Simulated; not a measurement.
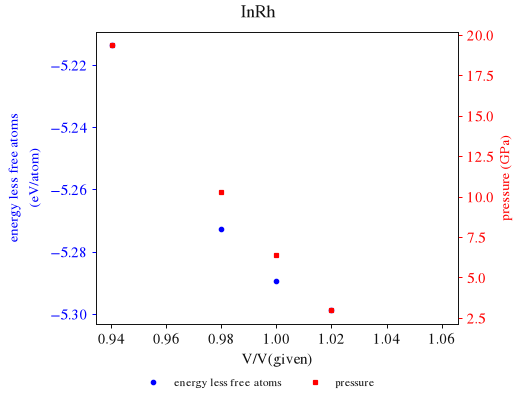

The plot gives the computed energy less free atoms and pressure against V/V(given) for InRh, space group Pm-3m (No. 221).

The given structure:
```
In Rh
1.0
     3.19600    0.00000    0.00000
     0.00000    3.19600    0.00000
     0.00000    0.00000    3.19600
In Rh
1 1
Direct
  0.50000 0.50000 0.50000
  0.00000 0.00000 0.00000
```

Computed with an electronic-structure code: periodic Kohn-Sham DFT of a crystal at fixed atoms, scaled to the stated factor times the given cell; pressure positive in compression, energy less spherical unpolarised free atoms. Level: PBE.

method all-electron LAPW; relativity scalar; k mesh 10×10×10; occupations Fermi–Dirac; smearing width 0.03 eV; basis error target 1 (meV/atom); nucleus Gaussian.

V(given) is 16.32 Å³/atom.

The point at V/V(given) 1.060 is left out of the plot. What does the calculation give there?

```csv
V/V(given),energy less free atoms (eV/atom),pressure (GPa)
1.060,-5.2988,-2.8
```

Run times: 5 timed runs behind this (inputs of 2 atoms) needed 23 to 41 s of wall time each (median 24 s), on one thread (processor not recorded). The program was a development build.
